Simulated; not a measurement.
**NaTl: densities and their changes**

Space group Fd-3m.

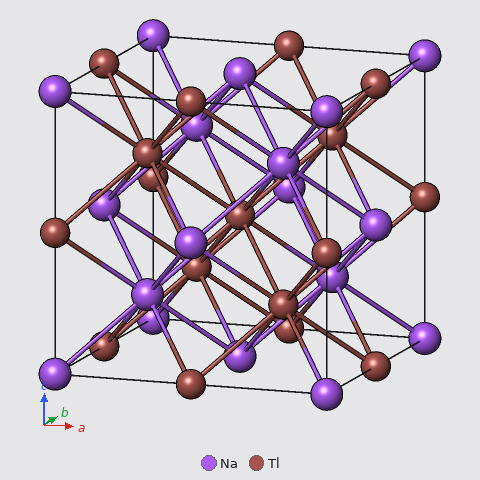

The conventional cell.

Input file:

```
crystal:
  lattice:
    - [0.0, 3.731, 3.731]
    - [3.731, 0.0, 3.731]
    - [3.731, 3.731, 0.0]
  atoms:
    - { symbol: Na, position: [0.75, 0.75, 0.75] }
    - { symbol: Na, position: [0.5, 0.5, 0.5] }
    - { symbol: Tl, position: [0.0, 0.0, 0.0] }
    - { symbol: Tl, position: [0.25, 0.25, 0.25] }
basis:
  ecutwfc: 420
  fft_grid_basis: typed
kpoints:
  mp_grid: { grid: [8, 8, 8] }
hamiltonian:
  xc: pbe
  pseudopotentials: { kind: paw }
scf:
  occupations: { method: gaussian, width: 0.05 }
output:
  forces: true
  stress: true
  eigenvalues: true
  bader: true
  write_density: true
  volumetric_format: npy
  elf: true
```

Run with:

```sh
dft run input.yaml --threads 1 --pin off --max-ram 2560MiB --backend cpu --events-out ev --progress --plain --runs-dir out
```

The picture shows the conventional cell (a = 7.46 Å, b = 7.46 Å, c = 7.46 Å, α = 90.00°, β = 90.00°, γ = 90.00°).

These are results of DFT PBE, scalar-relativistic, plane waves, PAW, not measurements.

Core electrons are frozen (PAW), so the maps are meaningful between the atoms, not at the nuclei.

## 1. Bonding charge

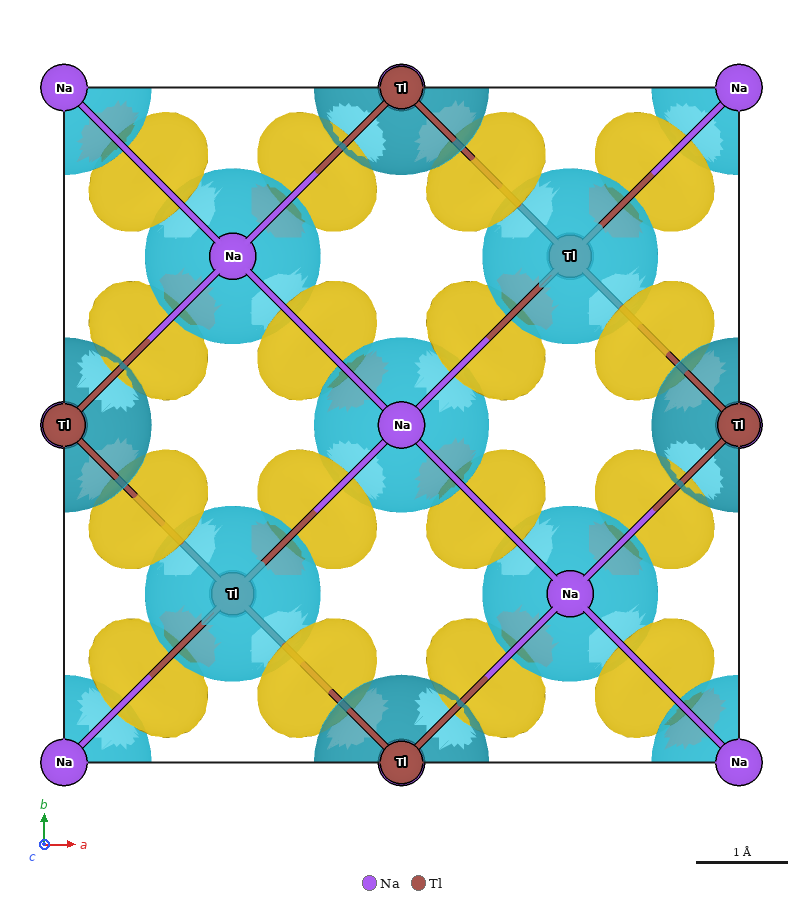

Deformation density (self-consistent density less superposed neutral spherical atoms): yellow surfaces at +0.02 and cyan ones at −0.02 e/Å³, in the conventional cell seen along the c axis (the regions close to the nuclei are left out). Cores are masked to 1.0 Å (Na) and 0.9 Å (Tl).

Question: Read the map: where is density gained and where lost?

Answer: Na–Na (3.23 Å): Δρ is −0.012 e/Å³ at the midpoint.
- Na–Tl (3.23 Å): Δρ is +0.008 e/Å³ at the midpoint.
- Tl–Tl (3.23 Å): Δρ is +0.03 e/Å³ at the midpoint.
- Over the whole cell, outside the masked cores, the largest gain, 0.03 e/Å³, lies 1.5 Å from a thallium nucleus, and the largest loss lies at the edge of the masked core of Tl.
- In all about 0.14 e an atom is rearranged against the free atoms.
- Bader charges: Na +0.73 and Tl −0.73 e. Among metals such charges hang on how the charge between the atoms is shared out.

## 2. States by energy

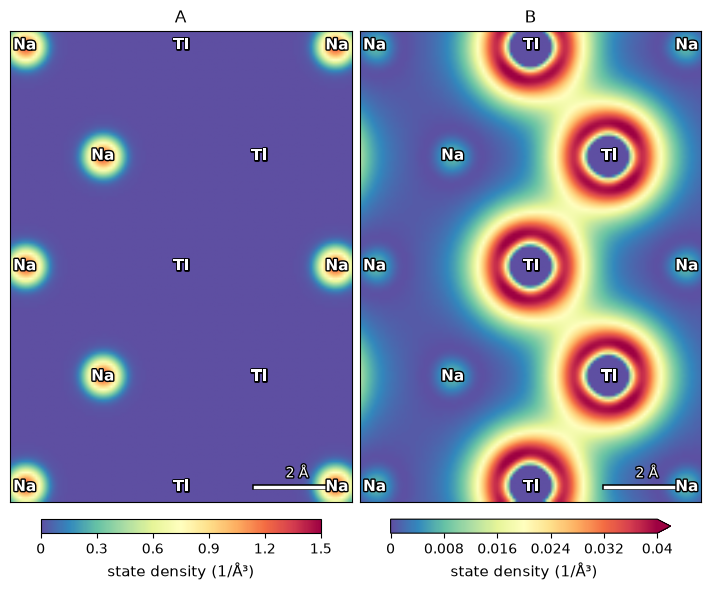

NaTl: densities of the states in two energy windows, on the (110) plane of the conventional cell.

Question: Match the panels to the energy ranges (zero at the Fermi level): −25.11 to −24.99 eV and −9.0 to −6.0 eV.

Answer: Panel A: −25.11 to −24.99 eV, a separate group of bands (semicore or deep states), mainly Na 2p (over 95 %).
Panel B: −9.0 to −6.0 eV, the lower third of the occupied valence band, mainly Tl 6s (70 %), Tl 6p (20 %) and Na 3s (10 %).
The characters are Löwdin shares on a minimal set of atomic orbitals. At the bottom of an sp band the diffuse p orbitals of such a set take a share of s-like charge between the atoms, so the p share there is overstated.

## 3. Change of volume

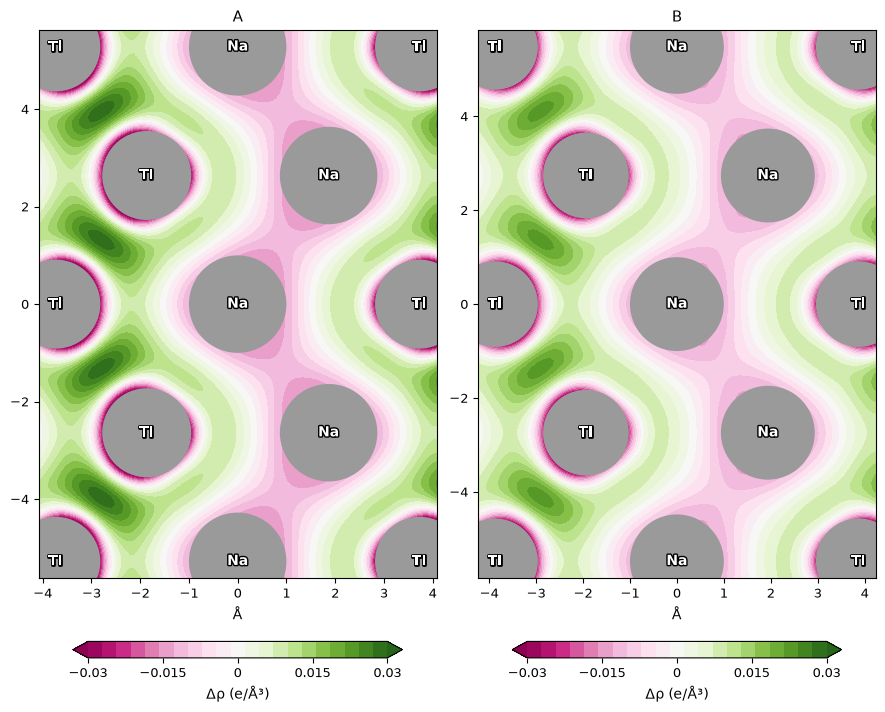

NaTl: deformation density on the (110) plane of the conventional cell at two volumes, with the same fractional coordinates and one colour scale. Grey discs cover the cores.

Question: Which panel is the larger cell, by how much, and what changes?

Answer: B is the larger cell: B has 112 % of the volume of A. From A to B, Na–Tl goes from 3.23 to 3.36 Å, and Δρ at its midpoint from +0.008 to +0.006 e/Å³. From A to B, Tl–Tl goes from 3.23 to 3.36 Å, and Δρ at its midpoint from +0.03 to +0.02 e/Å³. The pressure is 2.0 GPa in A and −0.4 GPa in B. The rearranged charge is 0.14 e an atom in A and 0.12 e in B.

## 4. Putting it together

The two pressures give a mean stiffness −ΔP/Δln V of about 21 GPa over this range, with the atoms held at their fractional positions.

Time and hardware: 3 timed runs behind this (inputs of 4 atoms) took 7.9 to 43 s of wall time each, on one thread of Arm Neoverse N1. The hosts were shared with other jobs. The program was a development build.
